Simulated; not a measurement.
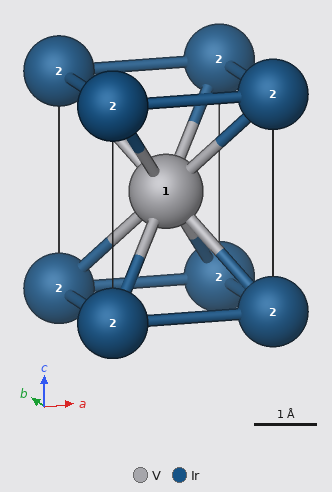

*The structure (ball-and-stick view of the cell of the calculation, seen slightly off an axis; atoms are numbered from 1 in the order of the input). An atom can appear more than once, as a periodic image.*

Near neighbours in the periodic cell (some may lie outside the picture): V has 8 Ir at 2.68 Å and 4 V at 2.77 Å; Ir has 4 Ir at 2.77 Å and 8 V at 2.68 Å.

## Single-point calculation of VIr

- system: VIr (P4/mmm, 2 atoms in the cell)
- method: DFT PBE, scalar-relativistic, plane waves, PAW, spin-polarised

The structure derives from an entry of the Crystallography Open Database. Figures and captions count atoms from 1; the log counts them from 0 in places.

## Output
```
Engine: dft, x86_64-unknown-linux-gnu
Pseudopotentials: kind: paw
Pseudopotential: V, paw, valence charge 13, recommended cutoff 420 eV (normal), V.paw
Pseudopotential: Ir, paw, valence charge 17, recommended cutoff 420 eV (normal), Ir.paw
Functional definition: PBE
  parameter kappa = 0.804
  parameter beta = 0.06672455060314922
  exchange = pbe_x(kappa = kappa, mu = beta*pi^2/3)
  correlation = pbe_c(beta = beta)
Crystal: 2 atoms, lattice volume = 28.008 Å³
Basis set: ecut = 420 eV, 545 PW (Γ), exchange–correlation on 40×40×50 points (8 copies of the dense FFT grid, shifted against one another)
Bands: 20, of which v1, the nominal top of the filled ones, is band 15 counted from 1 (14 counted from 0)
Symmetry: 16 space group operations
Space group: P4/mmm (ITA 123), of the structure as read, at distance tolerance 3.0e-5 Å
Magnetic group: BNS 123.339 (UNI 999), of the structure as read, at distance tolerance 3.0e-5 Å
k-points: 315 of 3072
Non-local potential: V, projectors of the file, l = 0: 3, l = 1: 2, l = 2: 3, l = 3: 1
Non-local potential: Ir, projectors of the file, l = 0: 3, l = 1: 2, l = 2: 2, l = 3: 1
PAW form: soft (Blöchl's): semilocal exchange-correlation on the pseudo side does not see the compensation charge
PAW one-centre angular grid: V, 590 points (default); XC on 64 Gauss nodes
PAW one-centre angular grid: Ir, 590 points (default); XC on 64 Gauss nodes
Initial density: superposition of atomic densities (chi_scale 0.1, normalization cell)
Starting moments: Σ|m| = 0.42 μB on 1 of 2 sites
Initial wavefunctions: pseudopotential atomic-orbital guess
Functional: x = pbe(κ = 0.804, μ = 0.2195149727645171), c = pbe(β = 0.06672455060314922)
SCF iter   1: F=—  HF=-14849.736081 eV  |F-HF|=—  |Δ(HF+E_count)|=         —  Δρ=6.10e-2 (↑6.10e-2 ↓3.26e-2)  dr2=2.28e0  dr2_m=7.78e-2  M=0.077 μB ∫|m|=0.096 μB  β_m=0.30  ethr=3.10e-3  ⟨swp⟩=4.3  Hψ=46581  notcnv=0
Mixer restart at iter 1: flushing history
preconditioner: auto → none  [metal: Δε(μ)=0.006 eV  Ē_g=6.168 eV  σ=0.100 eV  W_gap=0.03  n_scr=6 (ndim 8)  ℏωp=26.3 eV  f_vac=0.000  D(μ)=1.85/eV (n_scr^D=20)  sad-step TF]
SCF iter   2: F=—  HF=-14848.832968 eV  |F-HF|=—  |Δ(HF+E_count)|=   9.03e-1  Δρ=3.50e-2 (↑3.50e-2 ↓1.94e-2)  dr2=6.49e-1  dr2_m=4.11e-2  M=0.065 μB ∫|m|=0.085 μB  β_m=0.45  ethr=3.10e-3  ⟨swp⟩=2.0  Hψ=20827  notcnv=0  defer=346
SCF iter   3: F=—  HF=-14848.613015 eV  |F-HF|=—  |Δ(HF+E_count)|=   2.20e-1  Δρ=8.67e-3 (↑8.67e-3 ↓8.34e-3)  dr2=3.88e-2  dr2_m=7.02e-3  M=0.046 μB ∫|m|=0.063 μB  β_m=0.46  ethr=2.16e-3  ⟨swp⟩=2.1  Hψ=19758  notcnv=0  defer=346
SCF iter   4: F=—  HF=-14848.642171 eV  |F-HF|=—  |Δ(HF+E_count)|=   2.92e-2  Δρ=1.14e-2 (↑6.37e-3 ↓1.14e-2)  dr2=1.09e-1  dr2_m=3.05e-3  M=0.034 μB ∫|m|=0.048 μB  β_m=0.46  ethr=1.29e-4  ⟨swp⟩=2.4  Hψ=23149  notcnv=0  defer=317
SCF iter   5: F=—  HF=-14848.721168 eV  |F-HF|=—  |Δ(HF+E_count)|=   7.90e-2  Δρ=2.47e-3 (↑2.37e-3 ↓2.47e-3)  dr2=8.24e-4  dr2_m=1.16e-3  M=0.023 μB ∫|m|=0.033 μB  β_m=0.73  ethr=1.29e-4  ⟨swp⟩=2.1  Hψ=22666  notcnv=0  defer=304
SCF iter   6: F=—  HF=-14848.729806 eV  |F-HF|=—  |Δ(HF+E_count)|=   8.64e-3  Δρ=2.43e-3 (↑1.66e-3 ↓2.43e-3)  dr2=6.83e-3  dr2_m=5.00e-5  M=0.009 μB ∫|m|=0.013 μB  β_m=0.73  ethr=2.75e-6  ⟨swp⟩=2.0  Hψ=24477  notcnv=0  defer=299
SCF iter   7: F=—  HF=-14848.729158 eV  |F-HF|=—  |Δ(HF+E_count)|=   6.47e-4  Δρ=3.91e-4 (↑3.91e-4 ↓2.12e-4)  dr2=2.63e-5  dr2_m=1.83e-5  M=0.005 μB ∫|m|=0.007 μB  β_m=0.85  ethr=2.75e-6  ⟨swp⟩=2.0  Hψ=21550  notcnv=0  defer=299
SCF iter   8: F=—  HF=-14848.729178 eV  |F-HF|=—  |Δ(HF+E_count)|=   1.95e-5  Δρ=4.19e-4 (↑4.19e-4 ↓1.71e-4)  dr2=1.22e-4  dr2_m=4.98e-6  M=0.002 μB ∫|m|=0.003 μB  β_m=0.85  ethr=8.78e-8  ⟨swp⟩=2.0  Hψ=21604  notcnv=0  defer=299
SCF iter   9: F=—  HF=-14848.729184 eV  |F-HF|=—  |Δ(HF+E_count)|=   6.41e-6  Δρ=8.28e-5 (↑8.28e-5 ↓3.76e-5)  dr2=7.48e-6  dr2_m=1.80e-7  M=0.001 μB ∫|m|=0.001 μB  β_m=0.88  ethr=8.78e-8  ⟨swp⟩=2.0  Hψ=18958  notcnv=0  defer=299
SCF iter  10: F=—  HF=-14848.729186 eV  |F-HF|=—  |Δ(HF+E_count)|=   1.91e-6  Δρ=3.22e-5 (↑3.22e-5 ↓1.71e-5)  dr2=1.15e-6  dr2_m=2.23e-8  M=0.000 μB ∫|m|=0.000 μB  β_m=0.94  ethr=2.49e-8  ⟨swp⟩=1.6  Hψ=13919  notcnv=0  defer=299
SCF iter  11: F=—  HF=-14848.729186 eV  |F-HF|=—  |Δ(HF+E_count)|=   2.46e-7  Δρ=7.64e-6 (↑7.64e-6 ↓4.23e-6)  dr2=5.99e-8  dr2_m=1.17e-9  M=0.000 μB ∫|m|=0.000 μB  β_m=0.87  ethr=3.82e-9  ⟨swp⟩=1.9  Hψ=14666  notcnv=0  defer=299
SCF iter  12: F=—  HF=-14848.729186 eV  |F-HF|=—  |Δ(HF+E_count)|=   8.09e-9  Δρ=5.73e-7 (↑4.07e-7 ↓5.73e-7)  dr2=2.33e-11  dr2_m=5.28e-11  M=0.000 μB ∫|m|=0.000 μB  β_m=0.94  ethr=2.00e-10  ⟨swp⟩=2.1  Hψ=16177  notcnv=0  defer=299
SCF iter  13: F=-14848.729186 eV  HF=-14848.729186 eV  |F-HF|=2.27e-10  |Δ(HF+E_count)|=  6.91e-11  Δρ=4.50e-7 (↑3.75e-7 ↓4.50e-7)  dr2=2.48e-10  dr2_m=1.90e-12  M=0.000 μB ∫|m|=0.000 μB  ethr=1.00e-12  ⟨swp⟩=5.0  Hψ=56774  notcnv=0
SCF 1 converged in 13 iterations: F = -14848.729186 eV  dr2 = 2.48e-10
  greatest PAW one-centre occupation: 1.000 electrons in one spin orbital (limit 2), on the Ir atom at site 1 (counted from 0), in its partial waves of l = 0
```

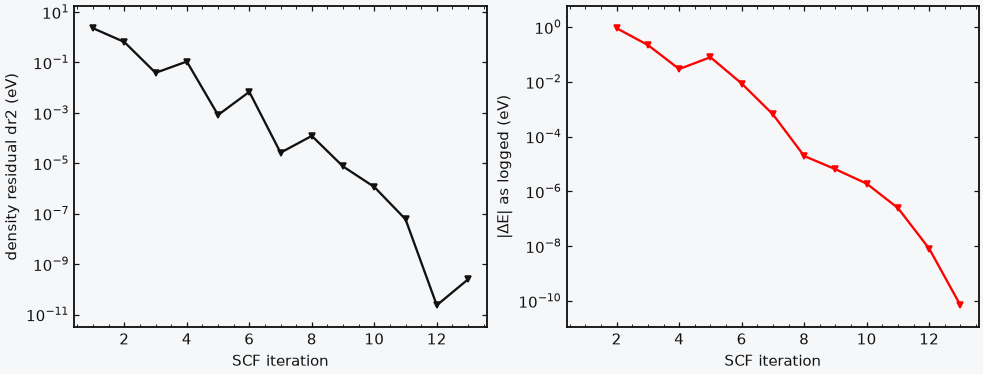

*Convergence of the self-consistent field: density residual dr2 and size of the energy change against the SCF iteration.*

The residual falls unevenly and jumps up by a factor of two or more 4 times on the way down.

```
WARN: the starting moments were not kept: the SCF closed with an absolute magnetisation of 2.2e-6 μB, where they sum to 0.42 μB in size (1 site). That is at most 0.1 of that sum. Measured as dr2_m measures the in/out step, that magnetisation stands 1.2e-12 eV from none, at or under the dr2_threshold of 1.0e-7 eV: it is no larger than a step whose dr2_m would equal this threshold. The system may hold no moment; this SCF shows only that its start led to no more than that. To try another start: raise the starting moments (crystal.atoms[].spin, magnetization.per_species, magnetization.initial_magnetization, or on a non-collinear deck that types none of these the spinor_matrix: blocks that start its atoms; where the total moment is fixed, keep their sum and leave initial_magnetization as it is; typed ones take the place of any that the run laid by itself, positive ones on a crystal's lanthanoids without a Hubbard term where scf.initial_density.shell_occupations: [] is typed) or, if the notice of its spin-set hold's release reads "site moments contracting" or "site moments show no strong build", lengthen the hold (scf.mixing.spin_hold: { on: { confirm: 4 } }). Each may lead to a state that holds a moment. A second SCF, from the converged charge density, with the starting moments and any scf.initial_density.shell_occupations laid on it anew, would have followed, and was not run: the deck does not ask for one (magnetization.retry_lost_moments is false, the default). To let it run, set magnetization.retry_lost_moments: true and run the deck again, where that key's refused combinations let it; where memory then withholds it, that run's warning says so.
SCF converged after 13 iterations
Magnetization: 0.0000 μB (15.0000 up, 15.0000 down)
Absolute magnetization: 0.0000 μB (∫|ρ↑−ρ↓|, with the PAW one-centre terms)
Spin contamination: 0.0000 ħ² per cell (⟨S²⟩ above its minimum at these occupations)
Per-site moments (μB) at R_I (Å): [(5.056489031360104e-7, 1.1044045236911577), (8.828696992042531e-7, 1.1044045236911577)]
Free energy (F): -14848.729186 eV
Harris-Foulkes:  -14848.729186 eV  (|F-HF|=2.27e-10)
Internal energy: -14848.719499 eV  (E = F + TS)
E sigma→0 (E₀):  -14848.724343 eV
Entropy (-TS):   -0.009687 eV (-4.844 meV/atom)
Fermi energy:    20.868856 eV
--- Per-component energies (eV) ---
  E_band       = -253.411441
  E_kinetic    = 957.470470
  E_local      = -2017.850468  (includes V_loc(G=0)·N_el)
  E_nonlocal   = 25.703379
  E_hartree    = 837.500528
  E_xc         = -398.650614
  E_vxc        = -465.775426  (∫ρ·V_xc dr)
  E_paw        = -10335.084388  (= ΣΔE_a)
  E_vpaw       = -427.961036  (= ΣTr[D̂ρ^β])
  E_aug_tail   = 0.000305  (compensation charges beyond the density's cutoff)
  E_ewald      = -3917.808710
  E_smearing   = -0.009687  (= −TS)
  E_closure    = 0.000000  (closes the sum)
  Σ components = -14848.729186   (vs F -14848.729186, Δ=0.00e0)
--- Forces (eV/Å), atoms counted from 1 ---
  atom   1  V      0.00000000    -0.00000000    -0.00000000
  atom   2  Ir    -0.00000000     0.00000000     0.00000000
  max |Σ_I F_I| component: 8.70e-29 eV/Å
--- Stress (GPa, compression-positive) ---
       -2.903036      -0.000000       0.000000
       -0.000000      -2.903036      -0.000000
        0.000000      -0.000000      -0.689022
  P = ⅓ Tr σ = -2.1650 GPa (-21.650 kbar)
--- Band table (eV; the first three rows and the last of 630) ---
  k-point 0 ↑: bands = ["-71.2826", "-43.4994", "-28.1675", "-28.0005", "-28.0005", "-17.3795", "-17.1071", "-17.1071", "11.9177", "15.1169", "15.3154", "18.7783", "18.7783", "20.3517", "20.6412", "22.0604", "23.2651", "23.6117", "23.6117", "24.6752"]
  k-point 1 ↑: bands = ["-71.2826", "-43.4994", "-28.1676", "-28.0004", "-28.0004", "-17.3826", "-17.1075", "-17.1075", "12.0120", "15.1746", "15.3477", "18.8143", "18.8143", "20.2820", "20.6630", "21.9931", "23.2346", "23.4783", "23.4783", "24.2920"]
  k-point 2 ↑: bands = ["-71.2826", "-43.4996", "-28.1677", "-28.0000", "-28.0000", "-17.3911", "-17.1084", "-17.1084", "12.2846", "15.3409", "15.4399", "18.9199", "18.9199", "20.0892", "20.7252", "21.7759", "23.1242", "23.1242", "23.1484", "23.3732"]
  k-point 314 ↓: bands = ["-71.2490", "-43.4192", "-28.3040", "-28.3040", "-28.1055", "-17.4144", "-17.4144", "-17.3461", "15.5735", "16.8253", "16.8253", "18.3892", "19.2946", "19.2946", "20.0989", "22.1084", "22.6496", "23.6277", "29.4386", "29.5140"]
--- Löwdin populations: 2 sites ---
  site symbol       q [e]    m [muB]
     0      V     12.7559     0.0000
     1     Ir     16.8885     0.0000
  spilling = 0.011852 (of n_electrons = 30.000000)
```

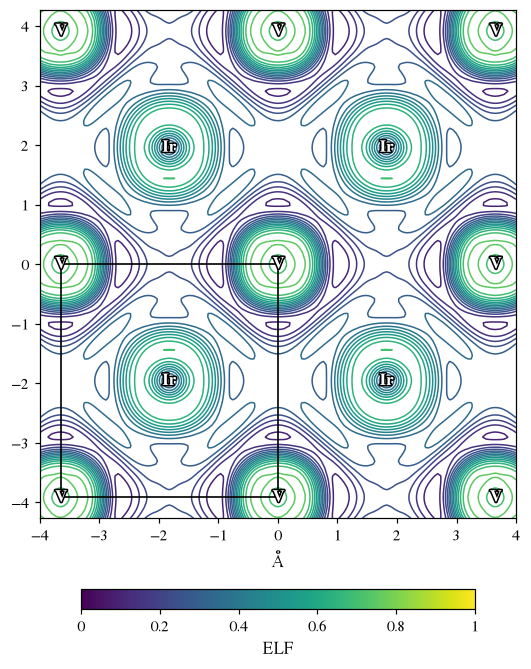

*Electron localisation function on the (11̄0) plane of the conventional cell.*

V–Ir (2.68 Å): the ELF is about 0.35 at the midpoint (no localised pair between them). The strong features right at V and Ir lie inside the PAW spheres (semicore, d or f shells) and say nothing about bonding. In a PAW calculation such maps are meaningful between the atoms, not at the nuclei.

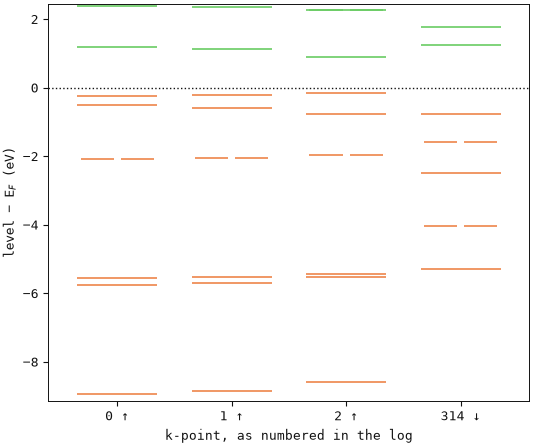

*Kohn–Sham levels near the Fermi level (dotted) at the few k-points that the log prints; levels within 0.02 eV of each other stand side by side.*

The system is metallic on the full mesh.

The run was set up as follows.

## The input
```yaml
crystal:
  lattice:
    - [2.7697372619, 0.0, 0.0]
    - [0.0, 2.7697372619, 0.0]
    - [0.0, 0.0, 3.651]
  atoms:
    - { symbol: V, position: [0.5, 0.5, 0.5], spin: 0.42 }
    - { symbol: Ir, position: [0.0, 0.0, 0.0] }
basis:
  ecutwfc: 420
kpoints:
  mp_grid: { grid: [16, 16, 12] }
hamiltonian:
  xc: pbe
scf:
  occupations: { method: gaussian, width: 0.1 }
output:
  forces: true
  stress: true
  eigenvalues: true
  populations: true
  write_density: true
  write_potential: true
  elf: true
  volumetric_format: npy
magnetization:
  spin_polarized: true
```

Run as:
```bash
dft run input.yaml --threads 1 --pin off --max-ram 2560MiB --backend cpu --events-out ev --progress --plain --runs-dir out
```

## Results in brief

```csv
quantity,value
outcome,converged
space group (tolerance 0.01 Å),P4/mmm (123)
electrons treated,30
free energy,−14848.7292 eV
Fermi energy,20.869 eV
gap on the k-point mesh,none (metallic)
net moment of the cell,0.00 μB
integrated absolute moment,0.00 μB
pressure,−2.17 GPa
largest force (length of the vector),under 0.001 eV/Å
hardware,"1 thread of AMD EPYC (Zen 3), 24 GiB of memory available, shared host"
wall time,28 s
peak memory,0.58 GiB
```

The program warns: some starting moments were not kept. Spin–orbit coupling is left out, which matters for Ir.
